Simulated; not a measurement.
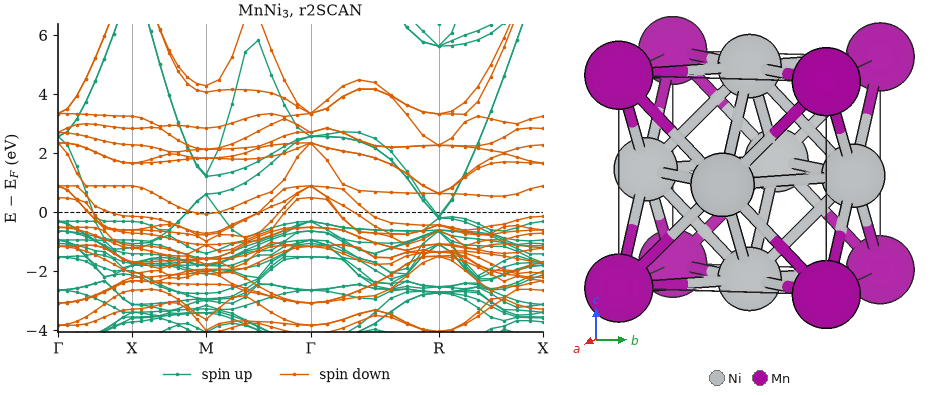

Band structure, beside the structure. Energies are counted from the Fermi level.

Calculation on MnNi₃, space group Pm-3m, 4 atoms in the cell; cubic a = 3.593 Å.

r2SCAN, all-electron LAPW, collinear spin, ferromagnetic start, no spin-orbit coupling, 7×7×7 k mesh, Fermi-Dirac smearing of 0.05 eV.

### Is there a gap at the Fermi level?

A metal: bands cross the Fermi level along this path.

### On which lines of the path do bands cross the Fermi level?

Bands cross the Fermi level on every line of the path.

The run ends ferromagnetic, with 5.65 μB a cell. The magnetic state is the one that this start led to; another may lie lower. The k mesh is thin for a metal, so its Fermi level is uncertain. The cell is at −6 GPa in this functional. Bands are joined in order of energy, so crossings between the computed points show as kinks or gaps.

The r2SCAN band structure behind this (4 atoms in its input) took 23 s of wall time on 4 threads of Arm Neoverse V2, with a peak memory of 0.82 GiB. The host was shared with other jobs. The program was a development build.
